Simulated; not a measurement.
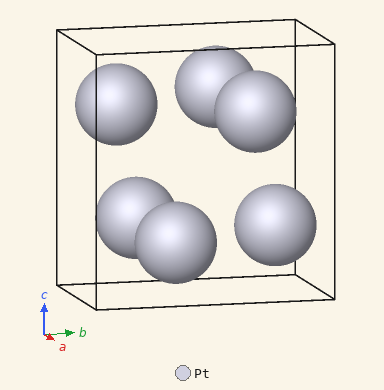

This spheres-only model is shown slightly off an axis. Lines trace the edges of the conventional unit cell.

Edges and angles: a = 2.84 Å, b = 4.54 Å, c = 4.77 Å, α = 90.00°, β = 90.00°, γ = 90.00°.

**How many atoms does the box hold, once sharing is allowed for?**

4 (platinum), counting shared atoms by their share.

**State the lattice type.**

Base-centred orthorhombic.

**Give the space group.**

Cmcm (No. 63), with Pt on 4c.

It goes back to a structure listed in the Materials Project. The cell was then strained or its atoms displaced on purpose. An electronic-structure calculation with the program was run on it.

The r2SCAN single point behind this took 1.9 min of wall time on one thread of Intel Xeon at 2.5 GHz (Skylake/Cascade Lake). Shared host; development build.
